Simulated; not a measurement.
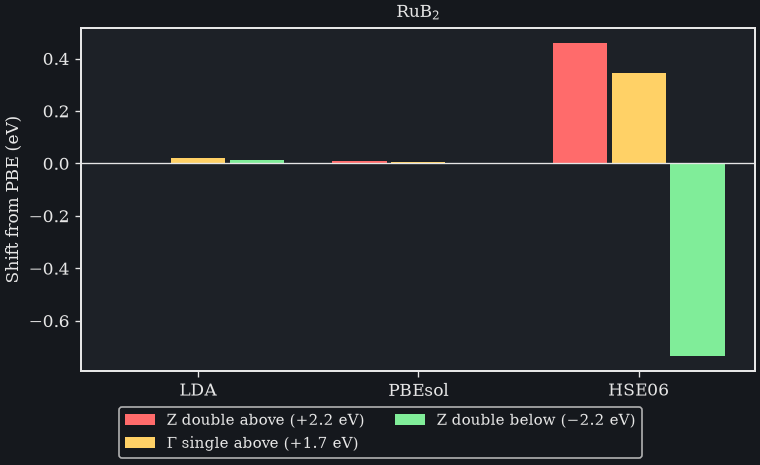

Levels near the Fermi level of RuB2, space group Pmmn (No. 59), 6 atoms in the cell (a = 2.87 Å, b = 4.64 Å, c = 4.04 Å, α = 90.00°, β = 90.00°, γ = 90.00°), a metal, by four methods on one cell, as shifts from PBE. Each level is counted from the Fermi level of its run and named by k point, degeneracy (spin aside) and side; the legend gives its PBE energy. In reduced coordinates of the cell that was run, Z is (0, −0.5, 0).

Q: Which method departs most from PBE, and how?

A: HSE06: it moves Z double above by +0.46 eV, Γ single above by +0.35 eV and Z double below by −0.73 eV. Exact exchange pushes filled levels down from the Fermi level and so widens the occupied bands. At these levels the other methods stay within 0.02 eV of PBE.

| method | Z double above (eV) | Γ single above (eV) | Z double below (eV) |
| --- | --- | --- | --- |
| LDA | 2.19 | 1.77 | −2.17 |
| PBE | 2.19 | 1.75 | −2.18 |
| PBEsol | 2.20 | 1.75 | −2.19 |
| HSE06 | 2.65 | 2.10 | −2.92 |

Settings. LDA: built-in PAW, 9×6×7 k mesh, 420 eV cutoff, Fermi-Dirac smearing of 0.05 eV. PBE: built-in PAW, 9×6×7 k mesh, 420 eV cutoff, Fermi-Dirac smearing of 0.05 eV. PBEsol: built-in PAW, 9×6×7 k mesh, 420 eV cutoff, Fermi-Dirac smearing of 0.05 eV. HSE06: built-in PAW, 6×4×4 k mesh, 420 eV cutoff, Fermi-Dirac smearing of 0.05 eV. No run carries moments or holds spin-orbit coupling.

LDA, PBEsol and HSE06: the PAW data sets were made with another functional. HSE06: the k mesh is coarse, so the values aren't converged, least of all with exact exchange. The meshes or smearings differ, which moves the Fermi levels.

Wall time of the runs with 6 atoms in the input: PBEsol single point, 3.5 s on one thread; PBE single point, 4.8 s on 2 threads; LDA band structure, 35 s on 2 threads; HSE06 band structure, 87 s on one NVIDIA H100 GPU, with 2 threads. They ran on 1 to 2 threads of various AMD EPYC and Intel Xeon processors, plus one NVIDIA H100 GPU for one of the runs. The times give a sense of scale, and aren't a controlled comparison. The hosts were shared with other jobs. The program was a development build.
